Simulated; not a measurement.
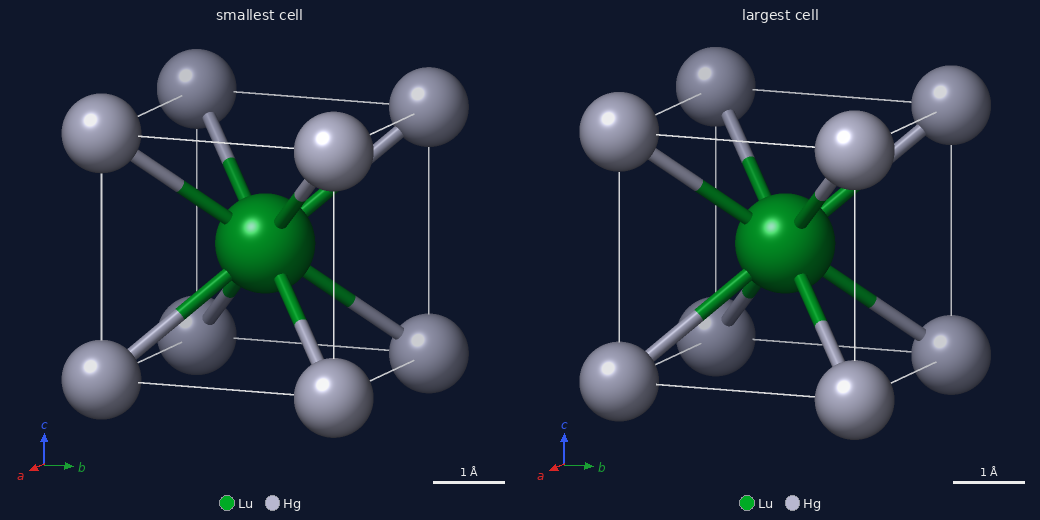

LuHg, caesium chloride (CsCl, B2) type, space group Pm-3m (No. 221), relaxed (cell and atoms, zero pressure) with four choices of dispersion term on top of PBEsol; the smallest and the largest of the relaxed conventional cells are drawn to one scale (sticks follow a distance rule). The start was a structure as deposited in the Crystallography Open Database.

Alike in all runs: unnamed code; functional PBEsol; potentials built-in PAW; cutoff 420 eV; k mesh 7 × 7 × 7 on the run's cell of 2 atoms; occupations fermi-dirac, width 0.05 eV; no spin polarisation; no spin-orbit coupling. All runs are metallic.

```tsv
level	volume (Å³/atom)	a (Å)
D3(BJ)-ATM	22.31	3.547
D4	22.69	3.567
none	?	?
D3(BJ)	22.16	3.539
```

What does none give?

Volume 23.10 Å³/atom; a 3.588 Å. That is the largest volume of all.

Order the levels by the relaxed volume, smallest first.

D3(BJ) (22.16 Å³/atom), D3(BJ)-ATM (22.31 Å³/atom), D4 (22.69 Å³/atom), none (23.10 Å³/atom). Rows within a few tenths of a per cent can't be told apart.

Caveat: the plane-wave basis is chosen anew once the cell has moved, so the energies of steps on either side of that aren't comparable; pairwise dispersion terms can overbind metals strongly; spin-orbit coupling is left out, which matters for Hg, if less for volumes and forces than for levels.

Run times: 4 timed runs behind this (inputs of 2 atoms) took 4 to 5.3 s of wall time each, on 2 threads of Arm Neoverse V2. Of these: PBEsol cell relaxation, 4 s; PBEsol+D3(BJ) cell relaxation, 5.1 s; PBEsol+D4 cell relaxation, 5.2 s. Each time covers all that its run computed. The hosts were shared, so the times are rough. The program was a development build.
